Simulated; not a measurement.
MgCdTe2 (space group R3m, No. 160): the input geometry of an electronic-structure calculation (not necessarily at equilibrium).

```xyz
12
Lattice="4.6112 0.0000 0.0000 -2.3056 3.9934 0.0000 0.0000 0.0000 22.5198" Properties=species:S:1:pos:R:3 pbc="T T T"
Mg    0.0000    2.6623    3.7718
Cd    2.3056    1.3311    7.4952
Te    2.3056    1.3311    4.6554
Te    0.0000    2.6623    0.9675
Mg    0.0000    0.0000   11.2784
Cd    0.0000    2.6623   15.0018
Te    0.0000    2.6623   12.1620
Te    0.0000    0.0000    8.4741
Mg    2.3056    1.3311   18.7850
Cd    0.0000    0.0000   22.5084
Te    0.0000    0.0000   19.6686
Te    2.3056    1.3311   15.9807
```

Describe the stacking along c, with columns A (0, 0), B (1/3, 2/3), C (2/3, 1/3) of the hexagonal mesh.

Cd(A) – Te(B) – Mg(B) – Te(C) – Cd(C) – Te(A) – Mg(A) – Te(B) – Cd(B) – Te(C) – Mg(C) – Te(A) (twelve layers in 22.52 Å).

Te layers alone: BCABCA, the cubic close-packed type.

Mg: three tetrahedral sites; Cd: three tetrahedral sites in each hexagonal cell.

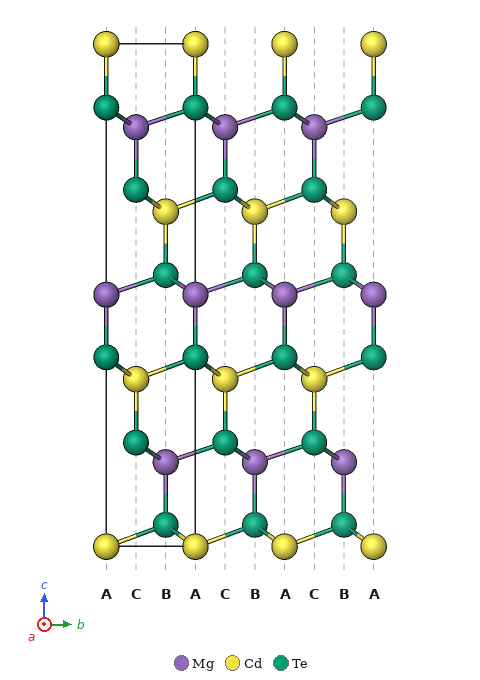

Projection along an edge of the hexagonal mesh, stacking direction c upwards. The dashed lines mark the three columns A (0, 0), B (1/3, 2/3) and C (2/3, 1/3). The sequence starts with the first layer at or above the cell's origin.

Timing: the PBEsol single point behind this (16 atoms in its input) took 19 s of wall time on 4 threads of Arm Neoverse N1, with a peak memory of 1.7 GiB. Launch command: `dft run input.yaml --threads 4 --pin off --max-ram 5120MiB --backend cpu --events-out ev --progress --plain --runs-dir out`. The host was shared, so the time is rough. The program was a development build.
